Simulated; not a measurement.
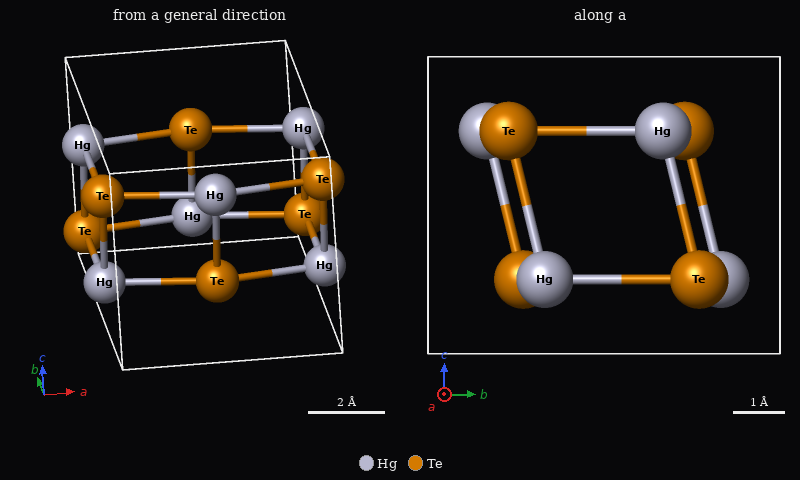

Shown here is a ball-and-stick view of the crystal, taken from a general direction and along the a axis. The lines enclose the conventional unit cell; boundary atoms appear with their images.

Lattice: a = 5.936 Å, b = 6.957 Å, c = 5.881 Å, α = 90.00°, β = 93.44°, γ = 90.00°.

Contacts drawn as bonds: Hg–Te up to 3.51 Å (cut-off distances).

> What ratio of elements does the structure have?

HgTe. The cell holds 4 Hg, 4 Te, counting shared atoms by their share.

> State the lattice type.

Base-centred monoclinic.

> Space group?

C2/c (No. 15), with Hg on 4e and Te on 4e.

> How far does the bonding extend?

The bonds build a three-dimensional framework.

Origin of the cell: a structure listed in the Materials Project. The cell was then strained or its atoms displaced on purpose. It was run through an electronic-structure code as a DFT input.

The PBE single point behind this (4 atoms in its input) needed 19 s (wall time) on one thread of AMD EPYC 9R45 (Zen 5), with a peak memory of 0.96 GiB. The host was shared, and the program was a development build.
